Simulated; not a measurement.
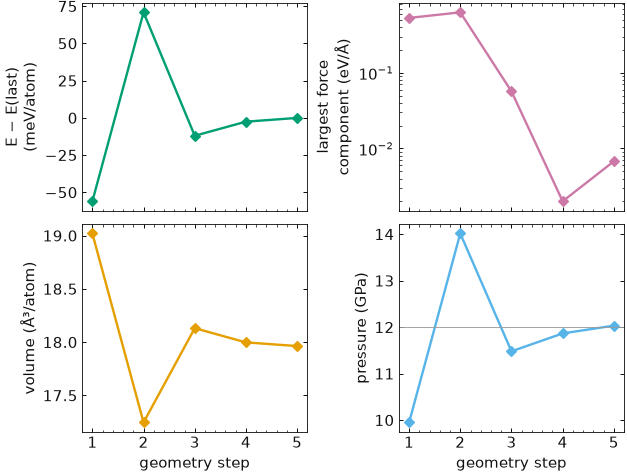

History of a geometry optimisation. Atoms and cell relax. A closing SCF on a freshly chosen basis isn't drawn.

```
crystal:
  lattice:
    - [1.739745368, 1.0044424565, 5.4423312893]
    - [-1.739745368, 1.0044424565, 5.4423312893]
    - [0.0, -2.0088849131, 5.4423312893]
  atoms:
    - { symbol: Mg, position: [0.0, 0.0, 0.0] }
    - { symbol: Cl, position: [0.2514174842, 0.2514174842, 0.2514174842] }
    - { symbol: Cl, position: [0.7485825158, 0.7485825158, 0.7485825158] }
basis:
  ecutwfc: 420
kpoints:
  mp_grid: { grid: [9, 9, 9] }
hamiltonian:
  xc: pbe
scf:
  occupations: { method: gaussian, width: 0.05 }
  lower_state_search: full
output:
  forces: true
  eigenvalues: true
  stress: true
relax:
  adjacent_minimum: "off"
  f_tol: 0.008
  max_steps: 50
  cell: { stress_tol: 0.08, p_target: 12.0 }
```

Launched with:
```bash
dft run input.yaml --threads 1 --pin off --max-ram 1331MiB --backend cpu --events-out ev --progress --plain --runs-dir out
```

Question: How did it end, and what did it gain?

Answer: The optimisation met its thresholds at geometry 5, counting the start as the first. The energy of the last step lies about 56 meV/atom above the first, with a rise at steps 2, 4 and 5. The target is 12 GPa, so the enthalpy and not the energy is minimised. The largest force component goes from about 0.53 eV/Å at the start to 7 × 10⁻³ eV/Å at the end.

Question: Was the starting cell too large or too small?

Answer: The volume shrinks from 19.0 to 18.0 Å³ per atom (−6 %), overshooting to 17.2 at step 2, as the pressure goes from 10 GPa to about 12 GPa.

The run behind this (3 atoms in its input) took 27 s of wall time on one thread (processor not recorded). The program was a development build.
